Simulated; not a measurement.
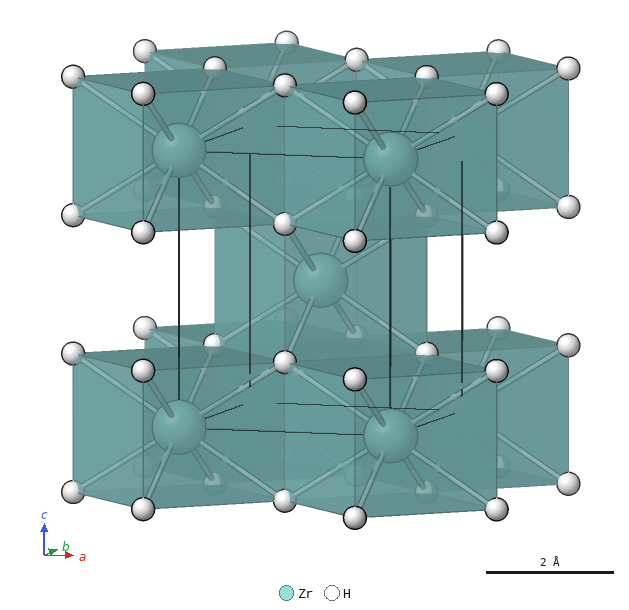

A polyhedral rendering, viewed slightly off an axis. The frame is the conventional unit cell; atoms at its boundary are shown with their periodic copies. Some atoms of the next cells are drawn as well.

ZrH$_{2}$, space group I4/mmm (No. 139), a = 3.537 Å, b = 3.537 Å, c = 4.412 Å, α = 90.00°, β = 90.00°, γ = 90.00°. The initial geometry was a structure listed in the Materials Project. Earlier steps of the study, as a rule a relaxation of our own, may have changed the cell and positions, so they can lie some per cent off the listed ones. It was the input of a calculation with the program.

This one geometry was computed with an electronic-structure code (DFT, plane waves, PAW) at three levels of theory: PBE, r2SCAN and PBEsol.

> Which level gives the highest pressure at this volume, and what does that say about its equilibrium volume?

Highest: PBE (0.0 GPa), which points to the largest equilibrium volume. Lowest, with the smallest volume: PBEsol (-3.9 GPa). Levels within 0.5 GPa of each other can't be told apart.

> How does the band gap change with the level of theory?

All levels give a metal.

> Collect the results in a table.

| level | cutoff (eV) | k-mesh of the run's cell | gap (eV) | pressure (GPa) |
| --- | --- | --- | --- | --- |
| PBE | 420 | 18×18×18 | metal | 0.0 |
| r2SCAN | 500 | 18×18×18 | metal | -0.7 |
| PBEsol | 420 | 18×18×18 | metal | -3.9 |

Gaps are taken on the k-mesh or band path of each run.

Wall times with 3 atoms in the input: PBE single point, 50 s; PBEsol single point, 51 s; r2SCAN single point, 77 s. They ran on one thread of Intel Xeon Platinum 8259CL (Skylake/Cascade Lake). Launch command: `dft run input.yaml --threads 1 --pin off --max-ram 2560MiB --backend cpu --events-out ev --progress --plain --runs-dir out`. The times give a sense of scale, and aren't a controlled comparison. The hosts were shared, so the times are rough. The program was a development build.
